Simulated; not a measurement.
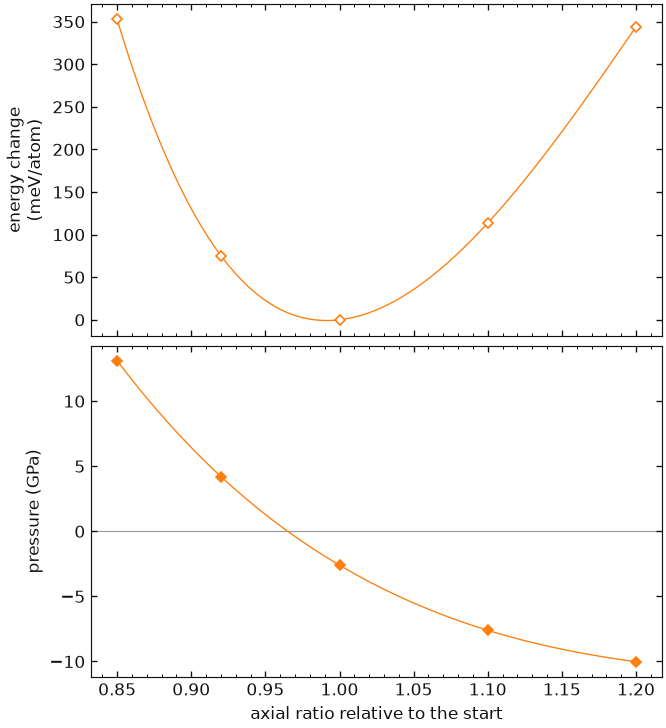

The picture above shows the energy change and pressure against relative axial ratio for K₂PdC₂, space group P-3m1 (No. 164).

Cell as given: a = 5.118 Å, b = 5.118 Å, c = 5.258 Å, α = 90.00°, β = 90.00°, γ = 120.00°; 5 atoms.

How it was computed, with an electronic-structure code: deformation of a crystal at fixed volume, lengths along the axis scaled against those across it, fractional coordinates fixed, by plane-wave density functional theory with PAW datasets, free energies less that of the undisturbed cell, pressure positive in compression; scalar-relativistic. Level: LDA, no spin polarisation.

- wave cutoff: 420 eV
- k mesh: 9×9×6
- occupations: Gaussian
- smearing width: 0.05 eV
- k shift: (0, 0, 0) (mesh steps)
- start: as given
- path: axial
- axis direction: (0, 0, 1) (Cartesian unit vector)

Tabulate the plotted points.

| axial ratio relative to the start | energy change (meV/atom) | pressure (GPa) |
| --- | --- | --- |
| 0.85 | 353 | 13.1 |
| 0.92 | 75 | 4.2 |
| 1.00 | 0 | −2.6 |
| 1.10 | 114 | −7.6 |
| 1.20 | 344 | −10.0 |

Note: odd k mesh can miss points on the zone edge; reference crystal is not relaxed; the atomic fractions, and in a volume scan the shape, are frozen while scaling, which makes layered, chain and framework solids too stiff.

Cost: 5 of the runs behind this (LDA single point; inputs of 5 atoms) needed 4.9 to 5.3 s of wall time each (median 5 s), on one thread (processor not recorded). The program was a development build.
